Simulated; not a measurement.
System Co (space group P6_3/mmc, No. 194); source of the atomic positions: the geometry relaxed with the program, DFT PBE, scalar-relativistic, plane waves, PAW; the starting structure was generated, so it need not be a known form of this composition.

```
CELL_PARAMETERS angstrom
2.49393 0.00000 0.00000
-1.24696 2.15981 0.00000
0.00000 0.00000 8.08785
ATOMIC_POSITIONS crystal
Co 0.00000 0.00000 0.00000
Co 0.33333 0.66667 0.25000
Co 0.00000 0.00000 0.50000
Co 0.66667 0.33333 0.75000
```

Describe the stacking along c, with columns A (0, 0), B (1/3, 2/3), C (2/3, 1/3) of the hexagonal mesh.

Co(A) – Co(B) – Co(A) – Co(C) (four layers in 8.09 Å).

As equal spheres, ABAC: a mixed close packing, (ch) in Jagodzinski's notation.

Polytype symbol 4H, Ramsdell's symbol (number of layers in the repeat and lattice).

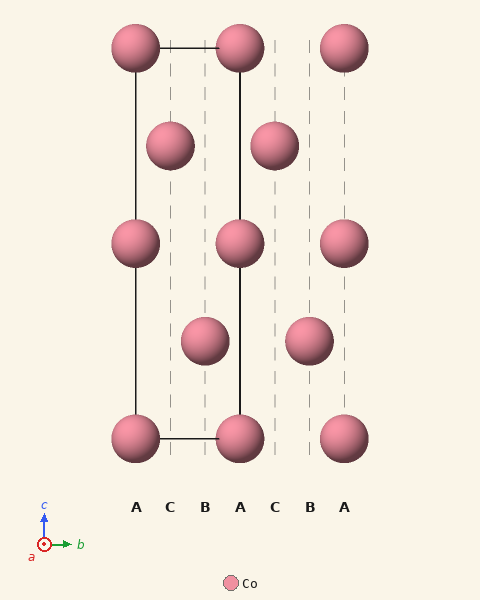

The picture looks along a close-packed row of the hexagonal mesh; c points upwards. The dashed lines mark the three columns A (0, 0), B (1/3, 2/3) and C (2/3, 1/3). The sequence starts with the first layer at or above the cell's origin.

The PBE cell relaxation behind this (4 atoms in its input) took 2 min (wall time) on one thread of Intel Xeon 6975P-C (Granite Rapids), with a peak memory of 0.86 GiB. The host was shared, so the time is rough. The program was a development build.
